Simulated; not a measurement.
A series of calculations on HgS

Part 1: Relaxation

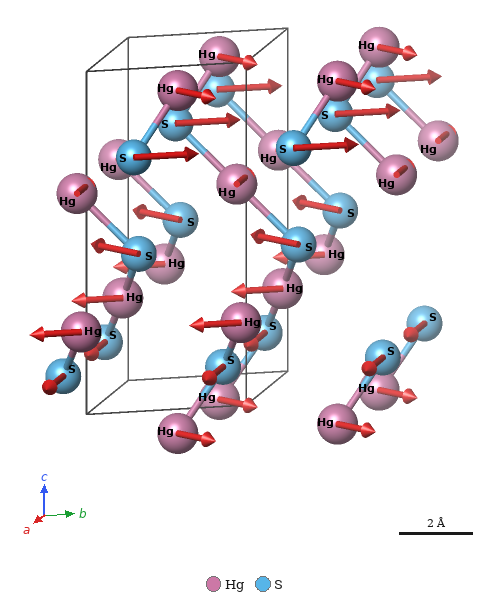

This is a relaxation of crystalline HgS (set up in P3_221). The starting structure is drawn; red arrows show the displacements (the part carried along by the change of the cell is left out), 100 times their true length.

Style: ball-and-stick. Shown: the cell of the calculation, repeated 2 × 2 × 1 with one cell outlined, slightly off an axis.

Case: biaxial strain in the a-b plane of +2.0 %; c and atoms relaxed.

These are results of an electronic-structure code, DFT PBE, scalar-relativistic, plane waves, PAW, not measurements.

The input:
```yaml
crystal:
  lattice:
    - [4.5554496355, 0.0, 0.0]
    - [-2.2777248178, 3.94513511, 0.0]
    - [0.0, 0.0, 9.6433641399]
  atoms:
    - { symbol: Hg, position: [0.2271530819, 0.0, 0.6666666667] }
    - { symbol: Hg, position: [0.7728469181, 0.7728469181, 0.0] }
    - { symbol: Hg, position: [0.0, 0.2271530819, 0.3333333333] }
    - { symbol: S, position: [0.5574529053, 0.0, 0.1666666667] }
    - { symbol: S, position: [0.4425470947, 0.4425470947, 0.5] }
    - { symbol: S, position: [0.0, 0.5574529053, 0.8333333333] }
basis:
  ecutwfc: 420
kpoints:
  mp_grid: { grid: [6, 6, 4] }
hamiltonian:
  xc: pbe
scf:
  occupations: { method: gaussian, width: 0.02 }
output:
  forces: true
  stress: true
  eigenvalues: true
relax:
  adjacent_minimum: "off"
  f_tol: 0.008
  max_steps: 40
  cell: { stress_tol: 0.015, fix: [a, b, gamma] }
```

Run as
```bash
dft run input.yaml --threads 1 --pin off --max-ram 2560MiB --backend cpu --events-out ev --progress --plain --runs-dir out
```

> What did the optimiser do to the structure, and how much energy did it gain?

After 3 accepted moves (4 points after the start) the energy has fallen by 1.2 meV per cell of the calculation. Largest force component: 0.055 eV/Å at the start, 0.0015 eV/Å at the end. The pressure goes from −0.26 to −0.16 GPa. At 1 point the geometry stayed and the basis and grid were re-selected for the new cell (energy shift of 0.2 meV per cell of the calculation at most each time). The largest moves relative to the cell, 0.019 Å, are those of S4, S5 and S6. S6 goes along +b. Largest moves by element: S 0.019 Å, Hg 0.015 Å. The drawn cell changes as follows: a = b unchanged at 4.555 Å, c 9.643 → 9.709 Å (+0.7 %); the volume changes by +0.7 %. Among the contacts that change: Hg1–S5 2.373 → 2.369 Å. The space group stays P3_221 (No. 154).

Part 2: Relaxation

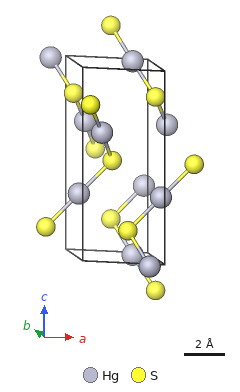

Solid HgS (set up in P3_221), before the relaxation. The picture is a ball-and-stick view of the cell of the calculation, seen slightly off an axis.

Case: biaxial strain in the a-b plane of -2.0 %; c and atoms relaxed.

Theory: DFT PBE, scalar-relativistic, plane waves, PAW.

The input:
```yaml
crystal:
  lattice:
    - [4.3768045518, 0.0, 0.0]
    - [-2.1884022759, 3.7904239292, 0.0]
    - [0.0, 0.0, 9.8776159004]
  atoms:
    - { symbol: Hg, position: [0.2342112072, 0.0, 0.6666666667] }
    - { symbol: Hg, position: [0.7657887928, 0.7657887928, 0.0] }
    - { symbol: Hg, position: [0.0, 0.2342112072, 0.3333333333] }
    - { symbol: S, position: [0.5490834253, 0.0, 0.1666666667] }
    - { symbol: S, position: [0.4509165747, 0.4509165747, 0.5] }
    - { symbol: S, position: [0.0, 0.5490834253, 0.8333333333] }
basis:
  ecutwfc: 420
kpoints:
  mp_grid: { grid: [6, 6, 4] }
hamiltonian:
  xc: pbe
scf:
  occupations: { method: gaussian, width: 0.02 }
output:
  forces: true
  stress: true
  eigenvalues: true
relax:
  adjacent_minimum: "off"
  f_tol: 0.008
  max_steps: 40
  cell: { stress_tol: 0.015, fix: [a, b, gamma] }
```

Command:
```bash
dft run input.yaml --threads 1 --pin off --max-ram 2560MiB --backend cpu --events-out ev --progress --plain --runs-dir out
```

What does the optimiser find from here?

Over 3 accepted moves (4 points after the start) the energy falls by 0.2 meV per atom. Largest force component: 0.053 eV/Å at the start, 0.0011 eV/Å at the end. Pressure: 0.32 GPa at the start and 0.22 GPa at the end. The SCF was repeated once at an unchanged geometry on a basis and grid sized afresh for the cell, which shifted the energy by less than 0.05 meV per atom at most. The largest moves relative to the cell, 0.019 Å, are those of S4, S5 and S6. S5 goes along [1 1 0]. Largest moves by element: S 0.019 Å, Hg 0.016 Å. The drawn cell changes as follows: a = b unchanged at 4.377 Å, c 9.878 → 9.816 Å (−0.6 %); the volume changes by −0.6 %. Some distances before and after: Hg1–S5 2.373 → 2.378 Å. The space group stays P3_221 (No. 154).

Part 3: Series

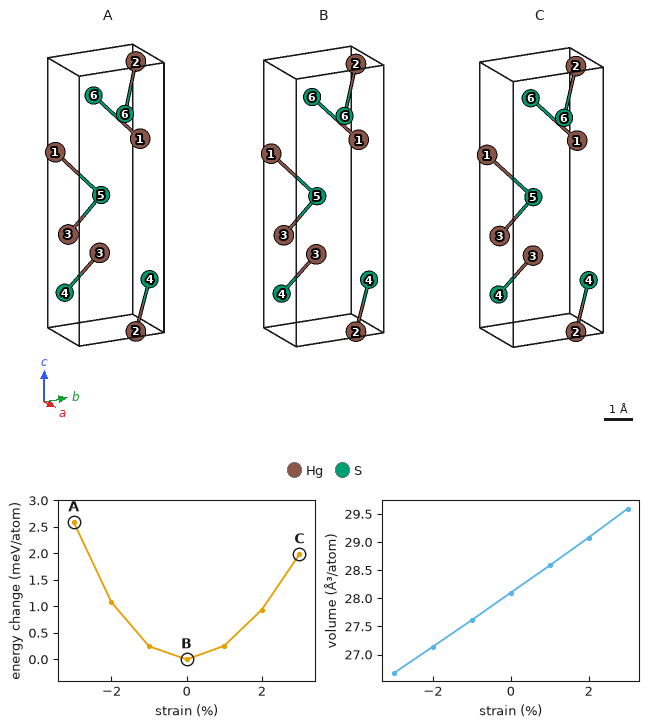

Members of a series of calculations on crystalline HgS (set up in P3_221), marked on the first curve. A ball-and-stick model of the cell of the calculation, seen slightly off an axis.

Computed with DFT PBE, scalar-relativistic, plane waves, PAW. (plane-wave cutoff 420 eV; k-point mesh 6 × 6 × 4; occupations gaussian; smearing width 0.02 eV; no spin polarisation)

Describe the series.

Biaxial strain in the a–b plane, c and atoms relaxed. A (strain −3.0 %): energy change 2.6 meV/atom, volume 26.67 Å³ per atom. B (strain 0.0 %): energy change 0.0 meV/atom, volume 28.10 Å³ per atom. C (strain 3.0 %): energy change 2.0 meV/atom, volume 29.59 Å³ per atom. The rest compares A with C. Cell: a = b 4.332 → 4.600 Å (+6.2 %), c 9.846 → 9.689 Å (−1.6 %). Volume +11.0 %. Some distances before and after: Hg–S 2.381 → 2.367 Å.

Wall-clock times with 6 atoms in the input, where recorded: PBE single point, 6.3 s; PBE cell relaxation (6 runs), 35 to 46 s each. They ran on one thread of Intel Xeon 6975P-C (Granite Rapids). Each time covers all that its run computed. The hosts were shared, so the times are rough. The program was a development build.
